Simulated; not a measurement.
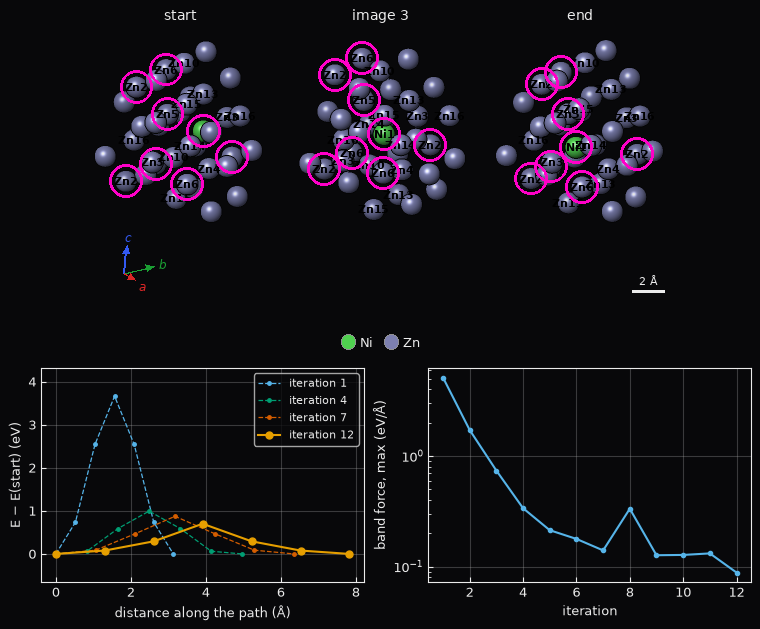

A search for the minimum-energy path of a defect cell of composition Zn16Ni (17 atoms in the cell) by the nudged elastic band. Images are numbered from 0 (start) to 6 (end). The plot follows the band through its iterations. The picture is a spheres-only view of the atoms within 5.1 Å of the middle of the path, seen slightly off an axis. The atoms that move most are ringed.

Computed with DFT PBE, scalar-relativistic, plane waves, PAW.

Input
```yaml
crystal:
  lattice:
    - [0.0, 4.5592968124, -5.1118931393]
    - [3.9484668629, -2.2796484062, -5.1118931393]
    - [-3.9484668629, -2.2796484062, -5.1118931393]
  atoms:
    - { symbol: Ni, position: [0.1451399625, 0.1794578082, 0.458286695] }
    - { symbol: Zn, position: [0.1476809755, 0.4833062543, 0.1031998968] }
    - { symbol: Zn, position: [0.8252366492, 0.4980122603, 0.4506157502] }
    - { symbol: Zn, position: [0.4876717285, 0.1596750074, 0.1392576489] }
    - { symbol: Zn, position: [0.1542344884, 0.8102059613, 0.7324128016] }
    - { symbol: Zn, position: [0.8516938247, 0.8492175895, 0.1309589137] }
    - { symbol: Zn, position: [0.4691522085, 0.4711546483, 0.7587918103] }
    - { symbol: Zn, position: [0.7930798931, 0.1300930699, 0.7550310713] }
    - { symbol: Zn, position: [0.8805927558, 0.2043427056, 0.2355206471] }
    - { symbol: Zn, position: [0.2342999725, 0.8903971024, 0.2706369006] }
    - { symbol: Zn, position: [0.8141373278, 0.4893200988, 0.8698656126] }
    - { symbol: Zn, position: [0.5394836889, 0.5384900944, 0.2451389413] }
    - { symbol: Zn, position: [0.1445178448, 0.1389398131, 0.860724449] }
    - { symbol: Zn, position: [0.8406661317, 0.8402882329, 0.5386233499] }
    - { symbol: Zn, position: [0.5267238501, 0.8626054232, 0.9069042941] }
    - { symbol: Zn, position: [0.180872599, 0.5061921626, 0.5415455989] }
    - { symbol: Zn, position: [0.4925938768, 0.1427462122, 0.5302633964] }
basis:
  ecutwfc: 420
  xc_grid: 2
kpoints:
  mp_grid: { grid: [4, 4, 4], shift: [0.5, 0.5, 0.5] }
hamiltonian:
  xc: pbe
scf:
  occupations: { method: gaussian, width: 0.1 }
output:
  forces: true
neb:
  images: 5
  f_tol: 0.05
  max_iterations: 70
  order_check: false
  final_atoms:
    - { symbol: Ni, position: [0.5127780382, -0.1881929909, 0.4582768391] }
    - { symbol: Zn, position: [0.1826042216, 0.5183476115, 0.1309638378] }
    - { symbol: Zn, position: [0.8313341591, 0.491872358, 0.4506063391] }
    - { symbol: Zn, position: [0.4929958597, 0.1543247363, 0.1392455478] }
    - { symbol: Zn, position: [0.1435385902, 0.8209049228, 0.7324440091] }
    - { symbol: Zn, position: [0.8167425774, 0.8144148739, 0.1032776823] }
    - { symbol: Zn, position: [0.4634170632, 0.4597442195, 0.7550338589] }
    - { symbol: Zn, position: [0.8044490482, 0.1357887734, 0.7588080127] }
    - { symbol: Zn, position: [0.8717908892, 0.2061510484, 0.2450907544] }
    - { symbol: Zn, position: [0.2237093446, 0.9009868306, 0.2706285702] }
    - { symbol: Zn, position: [0.8226330441, 0.4807739834, 0.8698629058] }
    - { symbol: Zn, position: [0.5377161401, 0.5472835557, 0.2354925182] }
    - { symbol: Zn, position: [0.1959197877, 0.193400947, 0.9068965874] }
    - { symbol: Zn, position: [0.8395218663, 0.8475409014, 0.5415513834] }
    - { symbol: Zn, position: [0.4722566595, 0.8111781257, 0.860711604] }
    - { symbol: Zn, position: [0.1736558104, 0.5073203058, 0.5386406065] }
    - { symbol: Zn, position: [0.4760480116, 0.1592709086, 0.530246721] }
```

Launched with:
```bash
dft run input.yaml --threads 4 --pin off --max-ram 8192MiB --backend cpu --events-out ev --progress --plain --runs-dir out
```

How did the profile develop, and is the result final?

The result isn't final. The run hit its time limit after 12 iterations, unconverged. The largest component of the band force went from 5.1 to 0.088 eV/Å. The barrier read from it is provisional: over the last two iterations the highest image moved from 0.79 eV to 0.70 eV. The first iteration put the highest image at 3.66 eV. The barrier is about 0.70 eV in both directions, with image 3 at the top; the ends have the same energy.

Limits of the set-up: the periodic images lie only 6.8 Å apart, so the values are limited by the cell's size.

The run took 42 min on 4 threads of Intel(R) Xeon(R) Platinum 8488C (Sapphire Rapids) (shared host), peak memory 4.6 GiB.
